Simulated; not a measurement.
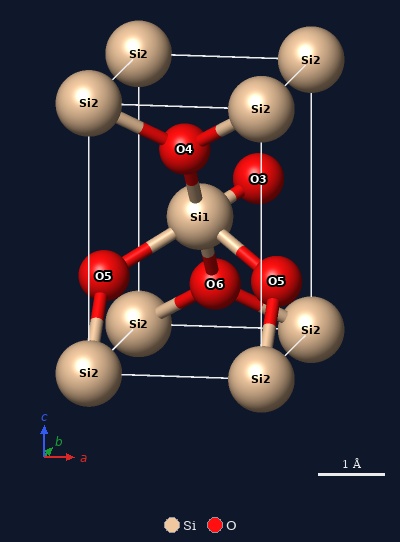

**Figure 1.** The structure (ball-and-stick view of the cell of the calculation, set on other vectors, seen slightly off an axis; atoms are numbered from 1 in the order of the input). An atom can appear more than once, as a periodic image.

SiO2: single-point calculation

SiO2 (6 atoms in the cell), computed with DFT PBEsol, scalar-relativistic, plane waves, PAW, PAW set soft_1, no spin polarisation.

The structure derives from a Materials Project entry. Figures and captions count atoms from 1; the log counts them from 0 in places.

## Input file
```yaml
crystal:
  lattice:
    - [4.1945023701, 0.0, 0.0]
    - [0.0, 4.1945023701, 0.0]
    - [0.0, 0.0, 2.6782433353]
  atoms:
    - { symbol: Si, position: [0.5, 0.5, 0.5] }
    - { symbol: Si, position: [0.0, 0.0, 0.0] }
    - { symbol: O, position: [0.6939453723, 0.6109796306, -0.2165598594] }
    - { symbol: O, position: [0.1939453723, 0.8060546277, 0.5] }
    - { symbol: O, position: [0.3060546277, 0.3060546277, 0.0] }
    - { symbol: O, position: [0.8060546277, 0.1939453723, 0.5] }
basis:
  ecutwfc: 420
kpoints:
  mp_grid: { grid: [6, 6, 8] }
hamiltonian:
  xc: pbesol
  pseudopotentials: { kind: paw, paw: { folder: soft_1 } }
scf:
  occupations: { method: gaussian, width: 0.05 }
output:
  forces: true
  stress: true
  eigenvalues: true
  write_density: true
  write_potential: true
  elf: true
  volumetric_format: npy
```

Launched with:
```bash
dft run input.yaml --threads 2 --pin off --max-ram 4096MiB --backend cpu --events-out ev --progress --plain --runs-dir out
```

## Log
```
Warning: [file] the record states the generating functional pbe (its physics header spells it `PBE`), which answers neither for hamiltonian.xc's functional nor for the pbesol family's — results may be inconsistent (PPs are generated against a specific XC)
Warning: [file] the record states the generating functional pbe (its physics header spells it `PBE`), which answers neither for hamiltonian.xc's functional nor for the pbesol family's — results may be inconsistent (PPs are generated against a specific XC)
Engine: dft, aarch64-unknown-linux-gnu
Pseudopotentials: kind: paw
Pseudopotential: Si, paw, valence charge 4, recommended cutoff 420 eV (normal), [file]
Pseudopotential: O, paw, valence charge 6, recommended cutoff 420 eV (normal), [file]
Functional definition: PBEsol
  exchange = pbesol_x
  correlation = pbesol_c
Crystal: 6 atoms, lattice volume = 47.121 Å³
Basis set: ecut = 420 eV, 917 PW (Γ), exchange–correlation on 60×60×36 points (8 copies of the dense FFT grid, shifted against one another)
Bands: 22, of which v1, the nominal top of the filled ones, is band 16 counted from 1 (15 counted from 0)
Symmetry: 1 space group operations
Space group: P1 (ITA 1), of the structure as read, at distance tolerance 3.6e-5 Å
k-points: 148 of 288 (time reversal used)
Non-local potential: Si, projectors of the file, l = 0: 2, l = 1: 2, l = 2: 1
Non-local potential: O, projectors of the file, l = 0: 2, l = 1: 2, l = 2: 1
PAW form: soft (Blöchl's): semilocal exchange-correlation on the pseudo side does not see the compensation charge
PAW frozen core: Si, regenerated for the run's functional, and the local potential with it (the file was generated under x = pbe(κ = 0.804, μ = 0.2195149727645171), c = pbe(β = 0.06672455060314922))
PAW frozen core: O, regenerated for the run's functional, and the local potential with it (the file was generated under x = pbe(κ = 0.804, μ = 0.2195149727645171), c = pbe(β = 0.06672455060314922))
PAW one-centre angular grid: Si, 110 points (default); XC on 64 Gauss nodes
PAW one-centre angular grid: O, 110 points (default); XC on 64 Gauss nodes
Initial density: superposition of atomic densities (chi_scale 0.1, normalization cell, long waves kept (reshape's long-wave potential 0.02 eV rms))
Initial wavefunctions: pseudopotential atomic-orbital guess
Functional: x = pbesol(κ = 0.804, μ = 0.12345679012345678), c = pbesol(β = 0.046)
SCF iter   1: F=—  HF=-3487.858667 eV  |F-HF|=—  |Δ(HF+E_count)|=         —  Δρ=1.96e-1  dr2=1.39e1  ethr=3.10e-3  ⟨swp⟩=6.1  Hψ=18550  notcnv=0  defer=1
preconditioner: auto → none  [insulator: Δε(μ)=5.557 eV  Ē_g=19.167 eV  σ=0.050 eV  W_gap=1.00  n_scr=10 (ndim 8)  ℏωp=30.6 eV  f_vac=0.000  D(μ)=0.00/eV (n_scr^D=0)  ε∞_Penn≈3.5]
SCF iter   2: F=—  HF=-3483.826763 eV  |F-HF|=—  |Δ(HF+E_count)|=    4.03e0  Δρ=8.21e-2  dr2=1.58e0  ethr=3.10e-3  ⟨swp⟩=4.0  Hψ=9300  notcnv=0  defer=225
SCF iter   3: F=—  HF=-3483.414481 eV  |F-HF|=—  |Δ(HF+E_count)|=   4.12e-1  Δρ=2.74e-2  dr2=1.26e-1  ethr=3.10e-3  ⟨swp⟩=2.5  Hψ=6701  notcnv=0  defer=225
SCF iter   4: F=—  HF=-3483.418325 eV  |F-HF|=—  |Δ(HF+E_count)|=   3.84e-3  Δρ=3.70e-3  dr2=4.82e-3  ethr=3.94e-4  ⟨swp⟩=2.8  Hψ=6169  notcnv=0  defer=225
SCF iter   5: F=—  HF=-3483.418233 eV  |F-HF|=—  |Δ(HF+E_count)|=   9.16e-5  Δρ=6.72e-4  dr2=1.53e-4  ethr=1.51e-5  ⟨swp⟩=2.5  Hψ=4966  notcnv=0  defer=225
SCF iter   6: F=—  HF=-3483.418234 eV  |F-HF|=—  |Δ(HF+E_count)|=   1.14e-6  Δρ=1.61e-4  dr2=6.81e-6  ethr=4.79e-7  ⟨swp⟩=2.3  Hψ=4781  notcnv=0  defer=225
SCF iter   7: F=—  HF=-3483.418139 eV  |F-HF|=—  |Δ(HF+E_count)|=   9.50e-5  Δρ=3.58e-5  dr2=4.44e-7  ethr=2.13e-8  ⟨swp⟩=2.0  Hψ=5062  notcnv=0  defer=225
SCF iter   8: F=-3483.418139 eV  HF=-3483.418139 eV  |F-HF|=2.37e-9  |Δ(HF+E_count)|=   7.38e-8  Δρ=7.89e-6  dr2=9.59e-9  ethr=3.13e-10  ⟨swp⟩=16.1  Hψ=28180  notcnv=0
SCF 1 converged in 8 iterations: F = -3483.418139 eV  dr2 = 9.59e-9
  greatest PAW one-centre occupation: 0.904 electrons in one spin orbital (limit 2), on the O atom at site 2 (counted from 0), in its partial waves of l = 0
SCF converged after 8 iterations
Free energy (F): -3483.418139 eV
Harris-Foulkes:  -3483.418139 eV  (|F-HF|=2.37e-9)
Internal energy: -3483.418139 eV  (E = F + TS)
E sigma→0 (E₀):  -3483.418139 eV
Fermi energy:    12.373384 eV
--- Per-component energies (eV) ---
  E_band       = 53.616126
  E_kinetic    = 798.752674
  E_local      = -1316.407715  (includes V_loc(G=0)·N_el)
  E_nonlocal   = 262.948462
  E_hartree    = 483.074786
  E_xc         = -403.866309
  E_vxc        = -470.780958  (∫ρ·V_xc dr)
  E_paw        = -1631.978524  (= ΣΔE_a)
  E_vpaw       = -187.049437  (= ΣTr[D̂ρ^β])
  E_aug_tail   = 0.003283  (compensation charges beyond the density's cutoff)
  E_ewald      = -1676.149069
  E_core_change = 0.204273  (= ΣΔE_core)
  E_smearing   = -0.000000  (= −TS)
  E_closure    = -0.000000  (closes the sum)
  Σ components = -3483.418139   (vs F -3483.418139, Δ=0.00e0)
--- Forces (eV/Å), atoms counted from 1 ---
  atom   1  Si   -30.88603900   -19.03490963   -27.69071170
  atom   2  Si     0.73152464     0.93393650    -0.36621114
  atom   3  O     30.54183492    24.28474548    31.91732524
  atom   4  O      0.12709890    -0.04448686    -1.40961026
  atom   5  O     -1.33263467    -0.98643005     0.38736396
  atom   6  O      0.81812383    -5.15291523    -2.83817884
  max |Σ_I F_I| component: 9.14e-5 eV/Å
--- Stress (GPa, compression-positive) ---
       98.466441      46.514833      66.676678
       46.514833      54.892700      44.272862
       66.676677      44.272861      64.347710
  P = ⅓ Tr σ = 72.5690 GPa (725.690 kbar)
--- Band table (eV; the first three rows and the last of 148) ---
  k-point 0: bands = ["-12.6456", "-9.4317", "-8.5761", "-8.3064", "0.1265", "2.8380", "3.7801", "3.9537", "5.0372", "5.3885", "6.5072", "6.9010", "7.5692", "9.1858", "9.6147", "10.2356", "14.5112", "16.8734", "18.1033", "18.5829", "20.3579", "21.5664"]
  k-point 1: bands = ["-12.4618", "-9.3437", "-8.4884", "-8.2382", "0.1885", "2.9150", "3.6755", "4.0714", "4.5464", "5.1657", "6.1351", "6.3674", "6.9033", "9.0767", "9.4716", "10.1430", "15.2238", "17.3422", "18.8521", "19.4559", "20.4007", "21.5598"]
  k-point 2: bands = ["-11.9507", "-9.1515", "-8.3034", "-8.0527", "0.2443", "2.6337", "3.2747", "3.7068", "4.6150", "4.8352", "5.0742", "5.5634", "6.1351", "8.6751", "8.9886", "9.8398", "16.3022", "17.6447", "20.2936", "20.9863", "21.3726", "21.6402"]
  k-point 147: bands = ["-10.4023", "-9.2123", "-8.3215", "-7.9496", "-0.3122", "0.1816", "1.8917", "2.2072", "4.6051", "5.0867", "5.7244", "6.6886", "7.9966", "8.1970", "8.6388", "9.2434", "15.8493", "17.4449", "19.4540", "20.6064", "22.2193", "22.4213"]
```

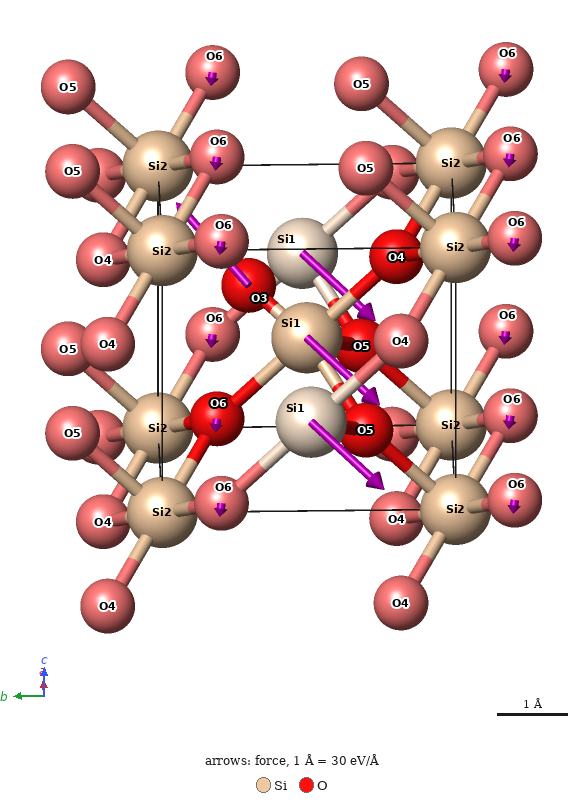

**Figure 2.** Forces on the atoms as pink arrows (ball-and-stick view of the cell of the calculation, set on other vectors, seen at an oblique angle; neighbours outside the cell are drawn fainter; atoms are numbered from 1 in the order of the input); the smallest are left out. The largest act on O3 (50.41 eV/Å); Si1 (45.64 eV/Å). The geometry is not a stationary point of this energy.

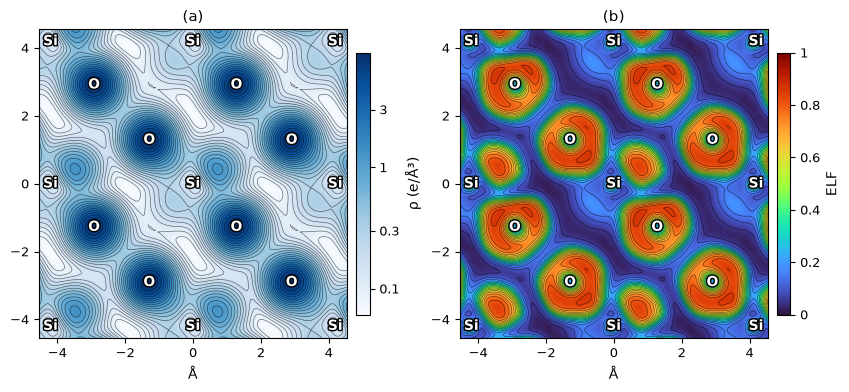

**Figure 3.** (a) valence electron density; (b) ELF on the (100) plane of the conventional cell. Away from the nuclei the density in this plane falls to 0.06 e/Å³ at its lowest. The fields are those of the smooth PAW valence density.

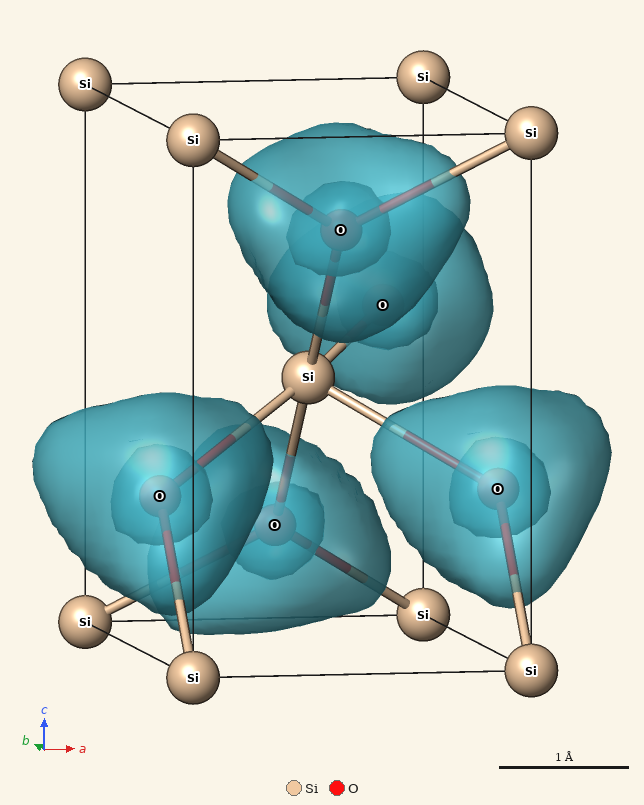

**Figure 4.** Isosurface of the electron localisation function at 0.7 (cyan), seen slightly off an axis. Core shells and regions of very low density are left out. Sticks mark near contacts. The outline is the cell set on symmetry axes.

## Key numbers

```tsv
quantity	value
outcome	converged
space group (tolerance 0.01 Å)	P1 (1)
electrons treated	32
free energy	−3483.4181 eV
Fermi energy	12.373 eV
gap on the k-point mesh	4.28 eV
pressure	72.57 GPa
largest force (length of the vector)	50.411 eV/Å
hardware	2 threads of Arm Neoverse V2, 24 GiB of memory available, shared host
wall time	11 s (CPU time 21 s)
peak memory	0.42 GiB
```

## Notes

Warnings of the run: the PAW datasets were made with another functional.
